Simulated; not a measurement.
# ZrSe$_{2}$: what the fields show

Input file:

```
crystal:
  lattice:
    - [3.80921683493, 0.0, 0.0]
    - [-1.90460841747, 3.29887854757, 0.0]
    - [0.0, 0.0, 6.41606923131]
  atoms:
    - { symbol: Zr, position: [0.0, 0.0, 0.0] }
    - { symbol: Se, position: [0.333333333333, 0.666666666667, 0.243486303406] }
    - { symbol: Se, position: [0.666666666667, 0.333333333333, 0.756513696594] }
kpoints:
  mp_grid: { grid: [8, 8, 4] }
scf:
  occupations: { method: fixed }
hamiltonian:
  xc: r2scan
  pseudopotentials: { kind: paw }
relax:
  f_tol: 0.002
  max_steps: 80
  cell: { p_target: 10 }
output:
  forces: true
  stress: true
  write_density: true
  write_potential: true
  elf: true
  volumetric_format: npy
```

Command:

```sh
dft run input.yaml --threads 2 --pin off --max-ram 5120MiB --backend cpu --events-out ev --progress --plain --runs-dir out
```

Below, planes, directions and counts refer to the conventional cell (a = 3.65 Å, b = 3.65 Å, c = 5.70 Å, α = 90.00°, β = 90.00°, γ = 120.00°).

The fields are those of the relaxed geometry.

Space group P-3m1; computed pressure about 10 GPa in this cell.

Theory: DFT, r2SCAN, PAW with the program's default frozen-core files, scalar-relativistic; relaxation of cell and atoms.

In a PAW calculation such maps are meaningful between the atoms, not at the nuclei.

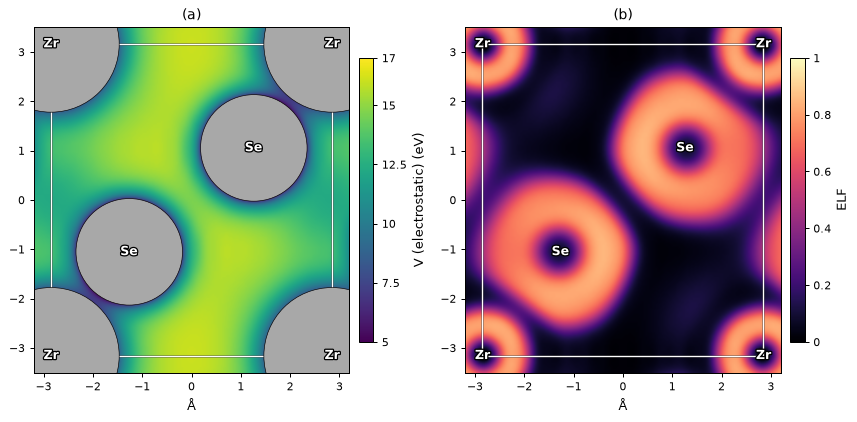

Figure 1. (a) electrostatic potential energy of an electron; (b) electron localisation function on the (110) plane of the conventional cell. Grey discs cover the atomic cores in the potential map.

What do the fields say about this system?

Atoms in the plane: Zr and Se. Zr–Se (2.64 Å): the ELF is about 0.45 at the midpoint. The features right at Zr lie inside the PAW spheres, where the map follows smoothed inner orbitals and isn't to be read closely. Outside the cores the potential energy rises away from the atoms and is highest about 2.4 Å from the nearest atoms; its zero is arbitrary.

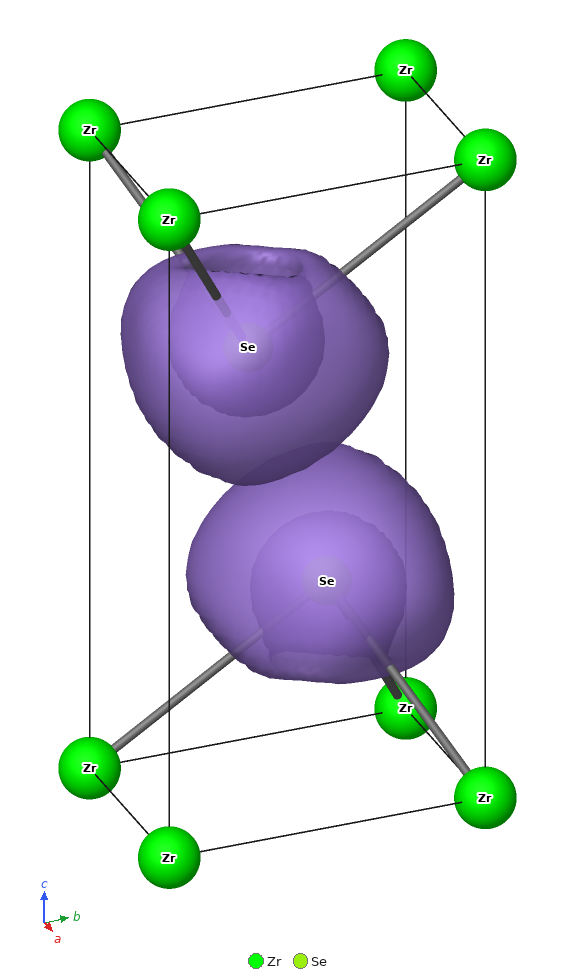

Figure 2. Isosurface of the electron localisation function at 0.75 (purple), seen slightly off an axis. Only the valence region is drawn (cores and ρ < 0.01 e/Å³ removed). Sticks mark near contacts.

What do the ELF domains correspond to?

The surface consists of two regions wrapped around Se (the valence shell of each), counted in one cell of 3 atoms. Regions shared between cells count once.

Run time: the r2SCAN relaxation behind this (3 atoms in its input) took 34 s of wall time on 2 threads of Arm Neoverse V1, with a peak memory of 0.62 GiB. The host was shared, and the program was a development build.
